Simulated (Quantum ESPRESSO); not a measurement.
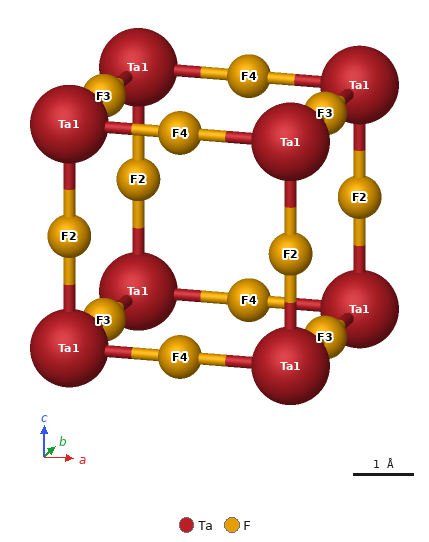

**Figure 1.** The structure (ball-and-stick view of the cell of the calculation, seen slightly off an axis; atoms are numbered from 1 in the order of the input). An atom can appear more than once, as a periodic image. Near neighbours in the periodic cell (some may lie outside the picture): Ta has 6 F at 1.95 Å; F has 2 Ta at 1.95 Å.

TaF$_{3}$: band-structure run (part 1 of 2)

TaF$_{3}$ (Pm-3m, 4 atoms in the cell), computed with Kohn-Sham DFT of a periodic cell, PBEsol, spin-orbit coupling, PseudoDojo 0.4 FR PBE standard, no spin polarisation (Quantum ESPRESSO 7.5).

The structure derives from an entry of the Crystallography Open Database.

## What the program printed
```
This program is part of the open-source Quantum ESPRESSO suite
     for quantum simulation of materials; please cite
         "P. Giannozzi et al., J. Phys.:Condens. Matter 21 395502 (2009);
         "P. Giannozzi et al., J. Phys.:Condens. Matter 29 465901 (2017);
         "P. Giannozzi et al., J. Chem. Phys. 152 154105 (2020);
          URL
     in publications or presentations arising from this work. More details at

     IMPORTANT: XC functional enforced from input :
     Exchange-correlation= PBESOL
                           (   1   4  10   8   0   0   0)
     Any further DFT definition will be discarded
     Please, verify this is what you really want

     Message from routine setup:
     using ibrav=0 with symmetry is DISCOURAGED, use correct ibrav instead

     K-points division:     npool     =       2
     Subspace diagonalization in iterative solution of the eigenvalue problem:
     a serial algorithm will be used

     G-vector sticks info
     --------------------
     sticks:   dense  smooth     PW     G-vecs:    dense   smooth      PW
     Sum        1457    1457    421                41851    41851    6403

     Using Slab Decomposition

     bravais-lattice index     =            0
     lattice parameter (alat)  =       7.3722  a.u.
     unit-cell volume          =     400.6741 (a.u.)^3
     number of atoms/cell      =            4
     number of atomic types    =            2
     number of electrons       =        34.00
     number of Kohn-Sham states=           50
     kinetic-energy cutoff     =      84.0000  Ry
     charge density cutoff     =     336.0000  Ry
     scf convergence threshold =      8.0E-10
     mixing beta               =       0.5000
     number of iterations used =            8  plain     mixing
     Exchange-correlation= PBESOL
                           (   1   4  10   8   0   0   0)
     Non magnetic calculation with spin-orbit

     celldm(1)=   7.372200  celldm(2)=   0.000000  celldm(3)=   0.000000
     celldm(4)=   0.000000  celldm(5)=   0.000000  celldm(6)=   0.000000

     crystal axes: (cart. coord. in units of alat)
               a(1) = (   1.000000   0.000000   0.000000 )
               a(2) = (   0.000000   1.000000   0.000000 )
               a(3) = (   0.000000   0.000000   1.000000 )

     reciprocal axes: (cart. coord. in units 2 pi/alat)
               b(1) = (  1.000000  0.000000  0.000000 )
               b(2) = (  0.000000  1.000000  0.000000 )
               b(3) = (  0.000000  0.000000  1.000000 )

     PseudoPot. # 1 for Ta read from file:
     Ta.upf
     Pseudo is Norm-conserving + core correction, Zval = 13.0
     Generated using ONCVPSP code by D. R. Hamann
     Using radial grid of 1484 points, 14 beta functions with:
                l(1) =   0
                l(2) =   0
                l(3) =   1
                l(4) =   1
                l(5) =   1
                l(6) =   1
                l(7) =   2
                l(8) =   2
                l(9) =   2
               l(10) =   2
               l(11) =   3
               l(12) =   3
               l(13) =   3
               l(14) =   3

     PseudoPot. # 2 for F  read from file:
     F.upf
     Pseudo is Norm-conserving + core correction, Zval =  7.0
     Generated using ONCVPSP code by D. R. Hamann
     Using radial grid of  832 points,  8 beta functions with:
                l(1) =   0
                l(2) =   0
                l(3) =   1
                l(4) =   1
                l(5) =   1
                l(6) =   1
                l(7) =   2
                l(8) =   2

     atomic species   valence    mass     pseudopotential
     Ta               13.00   180.94790     Ta( 1.00)
     F                 7.00    18.99840     F ( 1.00)

     48 Sym. Ops., with inversion, found

   Cartesian axes

     site n.     atom                  positions (alat units)
         1        Ta     tau(   1) = (   0.0000000   0.0000000   0.0000000  )
         2        F      tau(   2) = (   0.0000000   0.0000000   0.5000000  )
         3        F      tau(   3) = (   0.0000000   0.5000000   0.0000000  )
         4        F      tau(   4) = (   0.5000000   0.0000000   0.0000000  )

     number of k points=    20  Fermi-Dirac smearing, width (Ry)=  0.0037
                       cart. coord. in units 2pi/alat
        k(    1) = (   0.0000000   0.0000000   0.0000000), wk =   0.0029155
        k(    2) = (   0.0000000   0.0000000   0.1428571), wk =   0.0174927
        k(    3) = (   0.0000000   0.0000000   0.2857143), wk =   0.0174927
        k(    4) = (   0.0000000   0.0000000   0.4285714), wk =   0.0174927
        k(    5) = (   0.0000000   0.1428571   0.1428571), wk =   0.0349854
        k(    6) = (   0.0000000   0.1428571   0.2857143), wk =   0.0699708
        k(    7) = (   0.0000000   0.1428571   0.4285714), wk =   0.0699708
        k(    8) = (   0.0000000   0.2857143   0.2857143), wk =   0.0349854
        k(    9) = (   0.0000000   0.2857143   0.4285714), wk =   0.0699708
        k(   10) = (   0.0000000   0.4285714   0.4285714), wk =   0.0349854
        k(   11) = (   0.1428571   0.1428571   0.1428571), wk =   0.0233236
        k(   12) = (   0.1428571   0.1428571   0.2857143), wk =   0.0699708
        k(   13) = (   0.1428571   0.1428571   0.4285714), wk =   0.0699708
        k(   14) = (   0.1428571   0.2857143   0.2857143), wk =   0.0699708
        k(   15) = (   0.1428571   0.2857143   0.4285714), wk =   0.1399417
        k(   16) = (   0.1428571   0.4285714   0.4285714), wk =   0.0699708
        k(   17) = (   0.2857143   0.2857143   0.2857143), wk =   0.0233236
        k(   18) = (   0.2857143   0.2857143   0.4285714), wk =   0.0699708
        k(   19) = (   0.2857143   0.4285714   0.4285714), wk =   0.0699708
        k(   20) = (   0.4285714   0.4285714   0.4285714), wk =   0.0233236

     Dense  grid:    41851 G-vectors     FFT dimensions: (  45,  45,  45)

     Initial potential from superposition of free atoms

     starting charge      33.9990, renormalised to      34.0000
     Starting wfcs are   44 randomized atomic wfcs +    6 random wfcs

     Self-consistent Calculation

     iteration #  1     ecut=    84.00 Ry     beta= 0.50
     Davidson diagonalization with overlap
     ethr =  1.00E-02,  avg # of iterations =  5.5

     Threshold (ethr) on eigenvalues was too large:
     Diagonalizing with lowered threshold

     Davidson diagonalization with overlap
     ethr =  7.54E-04,  avg # of iterations =  1.1

     total energy              =    -277.73670487 Ry
     estimated scf accuracy    <       0.25049285 Ry

     iteration #  2     ecut=    84.00 Ry     beta= 0.50
     Davidson diagonalization with overlap
     ethr =  7.37E-04,  avg # of iterations =  2.0

     total energy              =    -277.79799327 Ry
     estimated scf accuracy    <       0.03921309 Ry

     iteration #  3     ecut=    84.00 Ry     beta= 0.50
     Davidson diagonalization with overlap
     ethr =  1.15E-04,  avg # of iterations =  3.5

     total energy              =    -277.80474204 Ry
     estimated scf accuracy    <       0.00295972 Ry

     iteration #  4     ecut=    84.00 Ry     beta= 0.50
     Davidson diagonalization with overlap
     ethr =  8.71E-06,  avg # of iterations =  4.5

     total energy              =    -277.80496655 Ry
     estimated scf accuracy    <       0.00018768 Ry

     iteration #  5     ecut=    84.00 Ry     beta= 0.50
     Davidson diagonalization with overlap
     ethr =  5.52E-07,  avg # of iterations =  4.0

     total energy              =    -277.80498226 Ry
     estimated scf accuracy    <       0.00000561 Ry

     iteration #  6     ecut=    84.00 Ry     beta= 0.50
     Davidson diagonalization with overlap
     ethr =  1.65E-08,  avg # of iterations =  2.2

     total energy              =    -277.80498376 Ry
     estimated scf accuracy    <       0.00000049 Ry

     iteration #  7     ecut=    84.00 Ry     beta= 0.50
     Davidson diagonalization with overlap
     ethr =  1.45E-09,  avg # of iterations =  1.2

     total energy              =    -277.80498372 Ry
     estimated scf accuracy    <       0.00000018 Ry

     iteration #  8     ecut=    84.00 Ry     beta= 0.50
     Davidson diagonalization with overlap
     ethr =  5.20E-10,  avg # of iterations =  2.1

     total energy              =    -277.80498380 Ry
     estimated scf accuracy    <       0.00000004 Ry

     iteration #  9     ecut=    84.00 Ry     beta= 0.50
     Davidson diagonalization with overlap
     ethr =  1.17E-10,  avg # of iterations =  2.0

     End of self-consistent calculation

          k = 0.0000 0.0000 0.0000 (  5185 PWs)   bands (ev):

   -59.6891 -59.6891 -32.8261 -32.8261 -24.4387 -24.4387 -24.4387 -24.4387
   -18.9063 -18.9063 -18.5992 -18.5992 -18.5992 -18.5992  -0.5964  -0.5964
     0.1436   0.1436   0.1436   0.1436   0.7756   0.7756   0.8389   0.8389
     0.8389   0.8389   0.8677   0.8677   0.9420   0.9420   0.9420   0.9420
     8.6913   8.6913   8.6913   8.6913   9.0965   9.0965   9.5697   9.5697
    12.7457  12.7457  12.7457  12.7457  18.6677  18.6677  18.6678  18.6678
    19.0104  19.0106

          k = 0.0000 0.0000 0.1429 (  5201 PWs)   bands (ev):

   -59.6888 -59.6888 -32.8333 -32.8333 -24.5351 -24.5351 -24.4371 -24.4371
   -18.8452 -18.8452 -18.5979 -18.5979 -18.4018 -18.4018  -0.7541  -0.7541
    -0.0570  -0.0570   0.1400   0.1400   0.5726   0.5726   0.6996   0.6996
     0.7470   0.7470   0.8253   0.8253   0.8347   0.8347   0.9278   0.9278
     8.7691   8.7691   8.9970   8.9970   9.3403   9.3403   9.8787   9.8787
    12.7722  12.7722  13.2775  13.2775  17.2279  17.2279  18.8386  18.8386
    19.0495  19.0497

          k = 0.0000 0.0000 0.2857 (  5194 PWs)   bands (ev):

   -59.6880 -59.6880 -32.8497 -32.8497 -24.7307 -24.7307 -24.4333 -24.4333
   -18.8077 -18.8077 -18.5951 -18.5951 -17.8563 -17.8563  -1.6387  -1.6387
    -0.2429  -0.2429   0.1205   0.1205   0.3039   0.3039   0.3965   0.3965
     0.5108   0.5108   0.7646   0.7646   0.8331   0.8331   0.9262   0.9262
     8.8464   8.8464   9.6845   9.6845   9.9874   9.9874  10.6665  10.6665
    12.8302  12.8302  13.8713  13.8713  16.1513  16.1513  19.2596  19.2597
    19.5880  19.5888

          k = 0.0000 0.0000 0.4286 (  5198 PWs)   bands (ev):

   -59.6875 -59.6875 -32.8628 -32.8628 -24.8709 -24.8709 -24.4304 -24.4304
   -18.7966 -18.7966 -18.5928 -18.5928 -17.3891 -17.3891  -2.5059  -2.5059
    -0.1945  -0.1945   0.0731   0.0731   0.0766   0.0766   0.2329   0.2329
     0.3641   0.3641   0.7180   0.7180   0.8358   0.8358   0.9279   0.9279
     8.8870   8.8870  10.2467  10.2467  10.5365  10.5365  11.7608  11.7608
    12.8755  12.8755  13.0226  13.0226  16.3124  16.3124  19.6450  19.6450
    20.3154  20.3157

          k = 0.0000 0.1429 0.1429 (  5217 PWs)   bands (ev):

   -59.6884 -59.6884 -32.8405 -32.8405 -24.5812 -24.5812 -24.4848 -24.4848
   -18.7716 -18.7716 -18.4804 -18.4804 -18.3339 -18.3339  -0.8461  -0.8461
    -0.2501  -0.2501   0.0555   0.0555   0.2852   0.2852   0.6419   0.6419
     0.6822   0.6822   0.7217   0.7217   0.7960   0.7960   0.9222   0.9222
     9.0111   9.0111   9.1482   9.1482   9.5505   9.5505  10.1843  10.1843
    13.0480  13.0480  13.5904  13.5904  17.3751  17.3751  17.3969  17.3969
    19.0985  19.0985

          k = 0.0000 0.1429 0.2857 (  5220 PWs)   bands (ev):

   -59.6877 -59.6877 -32.8568 -32.8568 -24.7577 -24.7577 -24.4987 -24.4987
   -18.7344 -18.7344 -18.4314 -18.4314 -17.8357 -17.8357  -1.6375  -1.6375
    -0.5251  -0.5251  -0.1483  -0.1483   0.0479   0.0479   0.4347   0.4347
     0.5099   0.5099   0.6980   0.6980   0.7646   0.7646   0.9617   0.9617
     9.1444   9.1444   9.7807   9.7807  10.1627  10.1627  10.9499  10.9499
    13.1855  13.1855  14.2065  14.2065  16.2580  16.2580  17.8962  17.8962
    19.5261  19.5262

          k = 0.0000 0.1429 0.4286 (  5220 PWs)   bands (ev):

   -59.6871 -59.6871 -32.8699 -32.8699 -24.8945 -24.8945 -24.4981 -24.4981
   -18.7247 -18.7247 -18.4249 -18.4249 -17.3722 -17.3722  -2.5030  -2.5030
    -0.5353  -0.5353  -0.3804  -0.3804   0.0463   0.0463   0.2294   0.2294
     0.4188   0.4188   0.7029   0.7029   0.7646   0.7646   0.9547   0.9547
     9.1895   9.1895  10.3367  10.3367  10.6947  10.6947  12.0202  12.0202
    13.1025  13.1025  13.5058  13.5058  16.4256  16.4256  18.7692  18.7692
    19.7626  19.7626

          k = 0.0000 0.2857 0.2857 (  5213 PWs)   bands (ev):

   -59.6870 -59.6870 -32.8728 -32.8728 -24.8641 -24.8641 -24.5800 -24.5800
   -18.7034 -18.7034 -18.0521 -18.0521 -17.6641 -17.6641  -1.7194  -1.7194
    -1.4738  -1.4738  -0.6754  -0.6754  -0.0043  -0.0043   0.3451   0.3451
     0.4978   0.4978   0.5729   0.5729   0.5841   0.5841   1.1906   1.1906
     9.7345   9.7345   9.9636   9.9636  10.6997  10.6997  11.6509  11.6509
    13.5181  13.5181  15.1035  15.1035  16.5309  16.5309  16.6487  16.6487
    19.6253  19.6257

          k = 0.0000 0.2857 0.4286 (  5208 PWs)   bands (ev):

   -59.6864 -59.6864 -32.8857 -32.8857 -24.9751 -24.9751 -24.6035 -24.6035
   -18.6955 -18.6955 -17.9561 -17.9561 -17.2895 -17.2895  -2.4966  -2.4966
    -1.5827  -1.5827  -0.9593  -0.9593   0.0314   0.0314   0.1612   0.1612
     0.4382   0.4382   0.5310   0.5310   0.5698   0.5698   1.2941   1.2941
     9.8654   9.8654  10.4406  10.4406  11.1625  11.1625  12.6266  12.6266
    13.4790  13.4790  14.6266  14.6266  16.8128  16.8128  17.2679  17.2679
    18.8742  18.8743

          k = 0.0000 0.4286 0.4286 (  5218 PWs)   bands (ev):
```

Run time: the PBEsol band structure with spin-orbit coupling behind this (4 atoms in its input) took 6 min (wall time) on 2 MPI ranks of Arm Neoverse V2. The host was shared, so the time is rough.
